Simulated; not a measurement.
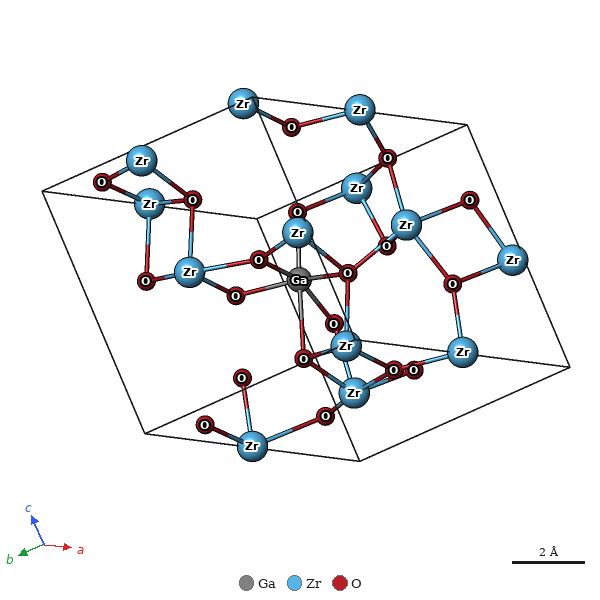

This ball-and-stick model is shown from a general direction. The wireframe shows the supercell. The host is ZrO₂, in a cell of 24 sites, and the cell carries a charge of -1.

Question: What kind of defect was put in?

Answer: Gallium on a zirconium site (a substitutional impurity). It is bonded to six O at about 1.9 to 2.4 Å. Not all metal-metal contacts are counted.

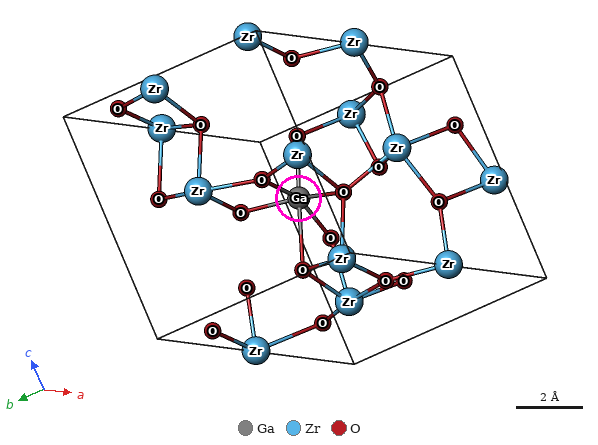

The same cell with a ring at the defect's site.

The atoms were relaxed in the host's cell with the program, DFT PBE, scalar-relativistic, plane waves, PAW.

Timing: the PBE relaxation behind this (24 atoms in its input) took 28 s of wall time on 8 threads of Arm Neoverse V1, with a peak memory of 1 GiB. The machine was shared, and the program was a development build.
